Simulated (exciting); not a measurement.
**Energy of WC along an even scaling of the cell**

System: WC (P-6m2, 2 atoms in the cell).
Method: Kohn-Sham DFT of a periodic cell, PBEsol, all-electron LAPW+lo, shipped species files, no spin polarisation (exciting sodium).

The 7 runs differ only in the geometry, by an even scaling of the cell at fixed fractional positions. The structure derives from an entry of the Crystallography Open Database.

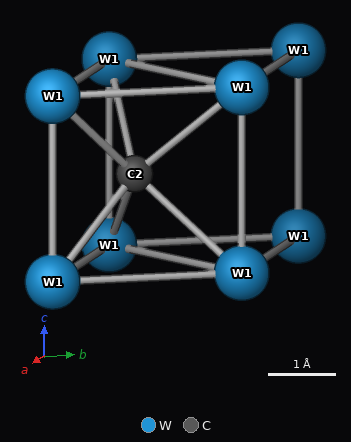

Figure 1. The structure of run 4 (ball-and-stick view of the cell of the calculation, seen slightly off an axis; atoms are numbered from 1 in the order of the input). An atom can appear more than once, as a periodic image.

## Input of run 4
```
<input>
  <title>WC</title>
  <structure speciespath="./" tshift="false">
    <crystal scale="1">
      <basevect>5.492488981225 0.000000000000 0.000000000000</basevect>
      <basevect>-2.746244490612 4.756634987748 0.000000000000</basevect>
      <basevect>0.000000000000 0.000000000000 5.360397125113</basevect>
    </crystal>
    <species speciesfile="W.xml" rmt="2.3">
      <atom coord="0.000000000000 0.000000000000 0.000000000000"/>
    </species>
    <species speciesfile="C.xml" rmt="1.45">
      <atom coord="0.666666666700 0.333333333300 0.500000000000"/>
    </species>
  </structure>
  <groundstate do="fromscratch" ngridk="10 10 9" rgkmax="7.5" gmaxvr="14" lmaxapw="10" lmaxmat="10" lmaxvr="8" xctype="GGA_PBE_SOL" stype="Fermi Dirac" swidth="0.00183747" nempty="14" ValenceRelativity="iora*" epsengy="1e-05" epspot="1e-05" maxscl="60" tforce="true" outputlevel="normal"/>
</input>
```

Command:
```bash
OMP_NUM_THREADS=1 exciting_smp
```

Run 2 has the same physical settings and fractional positions; its lattice vectors (Å) are:
```
   2.867218    0.000000    0.000000
  -1.433609    2.483084    0.000000
   0.000000    0.000000    2.798263
```

## Results, with one run withheld

| run | volume per atom (Å³) | free energy per atom, from the lowest run given (meV) |
| --- | --- | --- |
| 1 | 9.754 | 39.35 |
| 2 | 9.961 | ? |
| 3 | 10.169 | 1.28 |
| 4 | 10.376 | 0.00 |
| 5 | 10.584 | 9.07 |
| 6 | 10.791 | 27.30 |
| 7 | 10.999 | 53.92 |

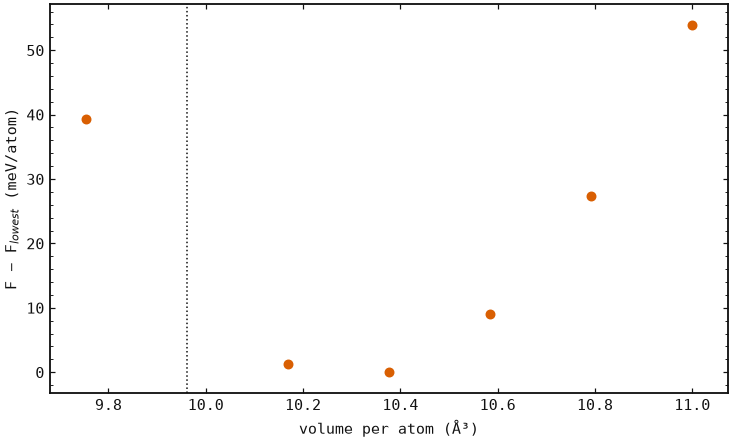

Figure 2. Free energy per atom of the runs given; the dotted line marks run 2.

Fit the runs given and predict run 2.

A cubic polynomial in V^(−2/3) (the Birch–Murnaghan form), fitted to the 6 runs given, misses them by at most 0.02 meV per atom. With x = V^(−2/3) − 0.20945 Å⁻², it reads F = 1.4944 − 2449.9 x + 6.6128e+05 x² + 4.7959e+05 x³ (meV per atom). At run 2 it gives 13.99 meV per atom, and the run itself gives 13.97. The fit has its minimum at 10.296 Å³ per atom, where V d²F/dV² gives 410 GPa. Cell shape and fractional positions are held, so this is the stiffness under even scaling; the relaxed bulk modulus wasn't computed.

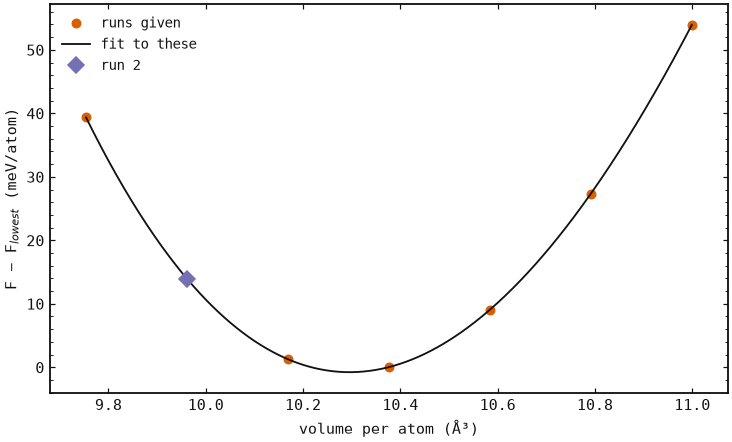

Figure 3. The fit and the withheld run.

## Some lines of the output (run 2)
```
[...]
 DOS at Fermi energy (states/Ha/cell)       :         6.48818880
 Absolute change in total energy   (target) :  0.108812E-03  ( 0.100000E-04)
 Total energy                               :    -16199.36878589
 Fermi energy                               :         0.59232090
 DOS at Fermi energy (states/Ha/cell)       :         6.48817298
 Absolute change in total energy   (target) :  0.533365E-04  ( 0.100000E-04)
 Total energy                               :    -16199.36878115
 DOS at Fermi energy (states/Ha/cell)       :         6.48817864
 Absolute change in total energy   (target) :  0.473760E-05  ( 0.100000E-04)
 Total energy                               :    -16199.36878337
 DOS at Fermi energy (states/Ha/cell)       :         6.48817831
 Absolute change in total energy   (target) :  0.222136E-05  ( 0.100000E-04)
 Total energy                               :    -16199.36878312
 DOS at Fermi energy (states/Ha/cell)       :         6.48817845
```

Notes: Spin–orbit coupling is left out, which matters for W.

Wall-clock times with 2 atoms in the input: PBEsol equation of state (6 runs), 5.7 to 7.1 min each; PBEsol single point, 6.5 min. They ran on one thread of Arm Neoverse V2. The times give a sense of scale, and aren't a controlled comparison. The hosts were shared with other jobs, which can slow a run.
